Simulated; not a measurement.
Consider ZnSnO$_{3}$.

```xyz
30
Lattice="-2.6858 4.6520 0.0000 5.3716 0.0000 0.0000 0.0000 0.0000 -14.2781" Properties=species:S:1:pos:R:3 pbc="T T T"
Zn    0.0000    3.1013  -13.5065
Zn    0.0000    0.0000   -8.7472
Zn    2.6858    1.5506   -3.9879
Zn    0.0000    3.1013  -10.2903
Zn    0.0000    0.0000   -5.5309
Zn    2.6858    1.5506   -0.7716
Sn    0.0000    0.0000  -12.0012
Sn    2.6858    1.5506   -7.2419
Sn    0.0000    3.1013   -2.4825
Sn    2.6858    1.5506  -11.7956
Sn    0.0000    3.1013   -7.0363
Sn    0.0000    0.0000   -2.2769
O     4.3466    1.4855  -13.0551
O     1.6608    3.0361   -8.2957
O    -1.0250    4.5867   -3.5364
O     1.9118    3.0216  -13.0551
O    -0.7739    4.5722   -8.2957
O    -0.7739    1.4709   -3.5364
O     1.7989    0.1450  -13.0551
O    -0.8869    1.6956   -8.2957
O     1.7989    3.2463   -3.5364
O     3.7108    0.0652  -10.7417
O     1.0250    1.6159   -5.9824
O    -1.6608    3.1665   -1.2231
O     0.8869    1.4057  -10.7417
O     3.5727    2.9564   -5.9824
O     0.8869    4.5070   -1.2231
O     3.4597    3.1811  -10.7417
O     3.4598    0.0797   -5.9824
O     0.7740    1.6304   -1.2231
```

Space group R-3; a cell that goes back to a database of computed crystals (as listed there, or changed since), not necessarily the ambient phase; not relaxed (largest force 0.7 eV/Å); computed pressure about 4 GPa in this cell.

All numbers below come from DFT PBE, scalar-relativistic, plane waves, PAW.

### What will maps of the valence pseudo-density and electron localisation function show?

Zn–O (1.97 Å): ρ at the midpoint is about 0.6 e/Å³; the ELF peaks at about 0.85 in the valence shell of O, 0.6 Å from its nucleus, and is about 0.25 at the midpoint (no shared electron pair shows on this line).
Sn–O (2.09 Å): the density is about 0.64 e/Å³ at the midpoint; the ELF peaks at about 0.80 in the valence shell of O, 0.6 Å from its nucleus, and is about 0.25 at the midpoint: no shared electron pair shows on this line.

### Does the calculation give a band gap?

It is gapped, with a Kohn–Sham gap of 1.6 eV at the computed k-points (the band edges may lie off the mesh, which would make the gap smaller).

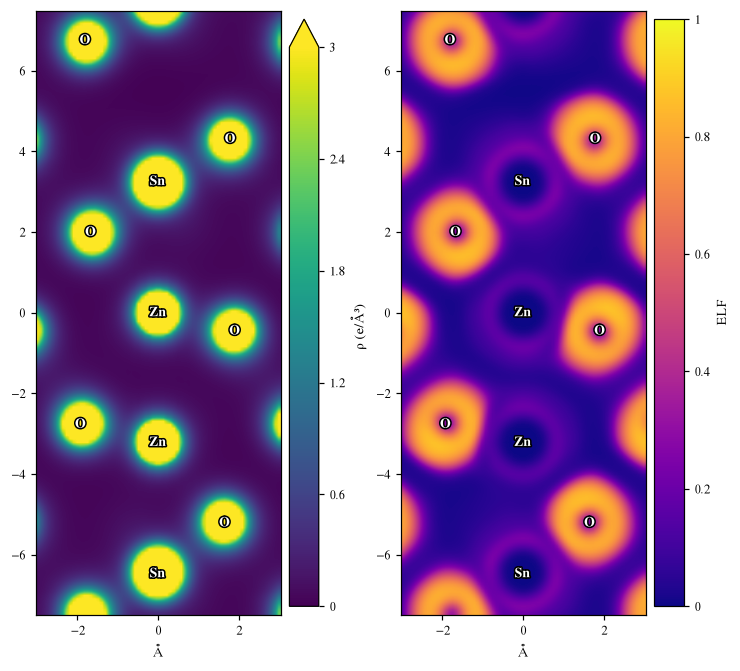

Computed valence pseudo-density and electron localisation function on the (010) plane of the conventional cell, in this order. 

In a PAW calculation such maps are meaningful between the atoms, not at the nuclei.

Cost: the PBE single point behind this (10 atoms in its input) needed 9.4 s (wall time) on 2 threads of Intel Xeon at 2.7 GHz, with a peak memory of 0.57 GiB. Command: `dft run input.yaml --threads 2 --pin off --max-ram 5120MiB --backend cpu --events-out ev --progress --plain --runs-dir out`. The host was shared, so the time is rough. The program was a development build.
